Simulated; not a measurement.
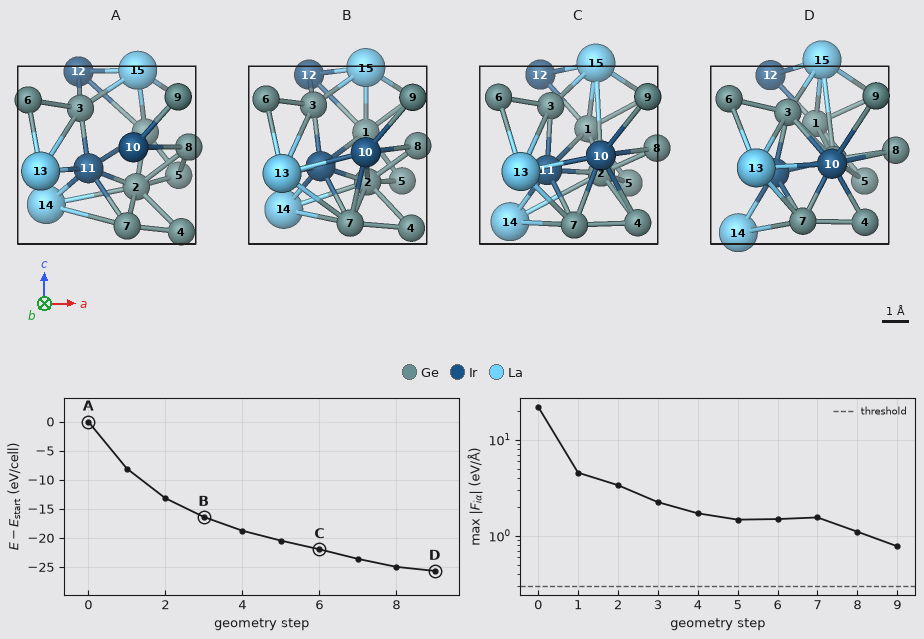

Frames of a relaxation of an amorphous cell of composition LaGe$_{3}$Ir (coarse preliminary run), marked on the history of the run. The picture is a ball-and-stick view of the cell of the calculation, seen along the b axis.

These are results of DFT PBE, scalar-relativistic, plane waves, PAW, not measurements. Set-up: plane-wave cutoff 420 eV; k-point mesh 1 × 1 × 1; occupations gaussian; smearing width 0.1 eV; no spin polarisation; atoms relaxed in a fixed cell; force threshold 0.3 eV/Å; at most 10 steps.

**Describe the path.**

The relaxation stopped without meeting its thresholds, so the last structure isn't shown to be converged. It used up its limit of 10 steps. The energy falls by 25.671 eV per cell of the calculation in 9 geometry steps. The largest force component goes from 22 to 0.78 eV/Å. The largest move is that of Ge1, 1.12 Å along [−3 2 1]. Largest moves by element: Ge 1.12 Å, La 1.10 Å, Ir 1.07 Å. The cell stays as it was. Among the contacts that change: Ge1–La13 4.887 → 3.053 Å, Ge4–Ir10 4.506 → 2.704 Å, Ge7–Ir12 3.882 → 2.403 Å, Ge2–Ir10 4.080 → 2.736 Å. New near contacts form: Ge1–La13 (4.89 → 3.05 Å), Ge3–Ir10 (3.86 → 3.08 Å), Ge4–Ir10 (4.51 → 2.70 Å), Ge7–Ir10 (3.64 → 2.53 Å). Near contacts open: Ge2–Ge7 (2.40 → 3.59 Å). Among the angles between lasting bonds that change: Ge2–Ge1–Ge9 150.4° → 94.0°, Ge6–Ge4–La14 114.2° → 64.4°, Ge1–Ge2–Ge8 68.5° → 113.4°. From step 0 to 3: Ge7 moves most (0.49 Å), energy −16.387 eV per cell of the calculation. From step 3 to 6: La14 moves most (0.52 Å), energy −5.560 eV per cell of the calculation. From step 6 to 9: Ge1 moves most (0.58 Å), energy −3.724 eV per cell of the calculation.

```json
{"step": "0", "E − E(0), meV/atom": "0.00", "largest force component, eV/Å": "22.0551"}
{"step": "1", "E − E(0), meV/atom": "-537.33", "largest force component, eV/Å": "4.5329"}
{"step": "2", "E − E(0), meV/atom": "-877.42", "largest force component, eV/Å": "3.3594"}
{"step": "3", "E − E(0), meV/atom": "-1092.50", "largest force component, eV/Å": "2.2351"}
{"step": "4", "E − E(0), meV/atom": "-1250.16", "largest force component, eV/Å": "1.7101"}
{"step": "5", "E − E(0), meV/atom": "-1363.37", "largest force component, eV/Å": "1.4691"}
{"step": "6", "E − E(0), meV/atom": "-1463.16", "largest force component, eV/Å": "1.4895"}
{"step": "7", "E − E(0), meV/atom": "-1572.99", "largest force component, eV/Å": "1.5486"}
{"step": "8", "E − E(0), meV/atom": "-1664.60", "largest force component, eV/Å": "1.0999"}
{"step": "9", "E − E(0), meV/atom": "-1711.41", "largest force component, eV/Å": "0.7753"}
```

Limits of the set-up: the periodic images lie only 6.9 Å apart, so the values are limited by the cell's size.

Cost: the PBE relaxation behind this (15 atoms in its input) lasted 10 s of wall time on 8 threads of Arm Neoverse V1, with a peak memory of 0.54 GiB. The command was `dft run input.yaml --threads 8 --pin off --max-ram 14336MiB --backend cpu --events-out ev --progress --plain --runs-dir out`. The host was shared, so the time is rough. The program was a development build.
